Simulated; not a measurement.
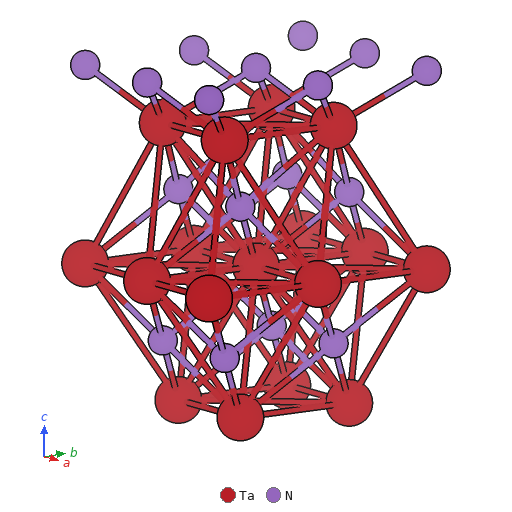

System: Al on a slab of content TaN. The picture shows the clean slab (repeated in the plane, vacuum cut away).

Starting cell:
```
CELL_PARAMETERS angstrom
6.20150 0.00000 0.00000
-3.10070 5.37060 0.00000
0.00000 0.00000 23.32940
ATOMIC_POSITIONS crystal
Ta 0.16667 0.33333 0.36435
Ta 0.16667 0.83333 0.36435
Ta 0.66667 0.33333 0.36435
Ta 0.66667 0.83333 0.36435
N 0.33333 0.16667 0.41861
N 0.33333 0.66667 0.41861
N 0.83333 0.16667 0.41861
N 0.83333 0.66667 0.41861
Ta 0.50000 0.50000 0.47287
Ta 0.50000 0.00000 0.47287
Ta 0.00000 0.50000 0.47287
Ta 0.00000 0.00000 0.47287
N 0.66667 0.33333 0.52731
N 0.66667 0.83333 0.52731
N 0.16667 0.33333 0.52731
N 0.16667 0.83333 0.52731
Ta 0.83333 0.66667 0.58691
Ta 0.83333 0.16667 0.58691
Ta 0.33333 0.66667 0.58691
Ta 0.33333 0.16667 0.58691
N 0.00000 0.50000 0.62632
N 0.00000 0.00000 0.62632
N 0.50000 0.50000 0.62632
N 0.50000 0.00000 0.62632
```

Input of one of the runs behind the figure:
```
crystal:
  lattice:
    - [6.2014901195, 0.0, 0.0]
    - [-3.1007450597, 5.3706479848, 0.0]
    - [0.0, 0.0, 25.329369349]
  atoms:
    - { symbol: Ta, position: [0.1666666667, 0.3333333333, 0.3355788248] }
    - { symbol: Ta, position: [0.1666666667, 0.8333333333, 0.3355788248] }
    - { symbol: Ta, position: [0.6666666667, 0.3333333333, 0.3355788248] }
    - { symbol: Ta, position: [0.6666666667, 0.8333333333, 0.3355788248] }
    - { symbol: "N", position: [0.3333333333, 0.1666666667, 0.3855553502] }
    - { symbol: "N", position: [0.3333333333, 0.6666666667, 0.3855553502] }
    - { symbol: "N", position: [0.8333333333, 0.1666666667, 0.3855553502] }
    - { symbol: "N", position: [0.8333333333, 0.6666666667, 0.3855553502] }
    - { symbol: Ta, position: [0.5, 0.5, 0.4355318756] }
    - { symbol: Ta, position: [0.5, 0.0, 0.4355318756] }
    - { symbol: Ta, position: [0.0, 0.5, 0.4355318756] }
    - { symbol: Ta, position: [0.0, 0.0, 0.4355318756] }
    - { symbol: "N", position: [0.6666666667, 0.3333333333, 0.4856782636] }
    - { symbol: "N", position: [0.6666666667, 0.8333333333, 0.4856782636] }
    - { symbol: "N", position: [0.1666666667, 0.3333333333, 0.4856782636] }
    - { symbol: "N", position: [0.1666666667, 0.8333333333, 0.4856782636] }
    - { symbol: Ta, position: [0.8333333333, 0.6666666667, 0.5405669945] }
    - { symbol: Ta, position: [0.8333333333, 0.1666666667, 0.5405669945] }
    - { symbol: Ta, position: [0.3333333333, 0.6666666667, 0.5405669945] }
    - { symbol: Ta, position: [0.3333333333, 0.1666666667, 0.5405669945] }
    - { symbol: "N", position: [0.0, 0.5, 0.5768615823] }
    - { symbol: "N", position: [0.0, 0.0, 0.5768615823] }
    - { symbol: "N", position: [0.5, 0.5, 0.5768615823] }
    - { symbol: "N", position: [0.5, 0.0, 0.5768615823] }
    - { symbol: Al, position: [0.5, 0.5, 0.6526629168] }
basis:
  ecutwfc: 420
kpoints:
  mp_grid: { grid: [6, 6, 1] }
hamiltonian:
  xc: pbe
  dispersion: d3bj
scf:
  occupations: { method: gaussian, width: 0.1 }
output:
  forces: true
  eigenvalues: true
relax:
  adjacent_minimum: "off"
  f_tol: 0.03
  max_steps: 70
  constraints: [{ sites: [0, 1, 2, 3, 4, 5, 6, 7, 8, 9, 10, 11] }]
efield:
  axis: 3
  dipole_correction: true
  ramp_width: 0.04
```

Command:
```bash
dft run input.yaml --threads 4 --pin off --max-ram 10240MiB --backend cpu --events-out ev --progress --plain --runs-dir out
```

How it was computed, with an electronic-structure code: adsorption at several starting sites on a slab cut from the named crystal, one adsorbate a surface cell, the lower planes held, the adsorption energy counts from the clean slab and the free, spin-polarised adsorbate, negative where bound, plane waves with PAW datasets, Γ-centred k mesh. Level: PBE with D3(BJ), no spin polarisation.

crystal formula TaN; crystal space group number 225; Miller index h 1; Miller index k 1; Miller index l 1; top plane N; bottom plane Ta; planes 6; surface cell (2, 2); slab thickness as cut 6.33 Å; vacuum 17 Å; surface area 33.31 Å²; wave cutoff 420 eV; k mesh 6×6×1; occupations Gaussian; smearing width 0.1 eV; boundary dipole corrected; adsorbate Al.

Sites are named by a rule of distances and placed in fractions of the cell vectors a and b; the slab's top layers relax too; key: 1 = top site at (0.50, 0.50); 2 = hollow site at (0.67, 0.83).

What does the calculation give for the adsorption energy of each starting site?

Among these starts the lowest is no. 2, at −4.577 eV; no. 1 is 0.937 eV higher.

| starting site | adsorption energy (eV) | height over highest slab atom (Å) | dipole change (e Å) |
| --- | --- | --- | --- |
| no. 1 | −3.640 | 1.776 | 0.127 |
| no. 2 | −4.577 | 0.939 | 0.261 |

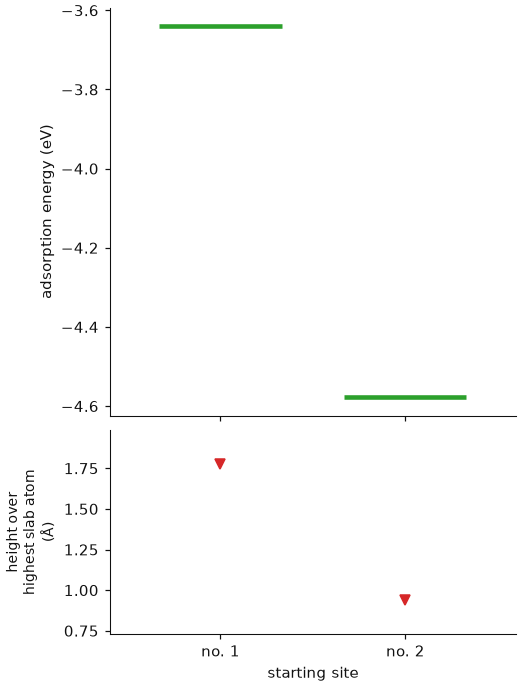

Note: no spin polarisation, a magnetic state may lie lower; xc potential rough in thin density.

Cost: 3 timed runs behind this (PBE+D3(BJ) relaxation; inputs of 24 to 25 atoms) took 88 s to 3.1 min of wall time each, on 4 threads of Intel Xeon Platinum 8259CL (Skylake/Cascade Lake). The hosts were shared with other jobs. The program was a development build.
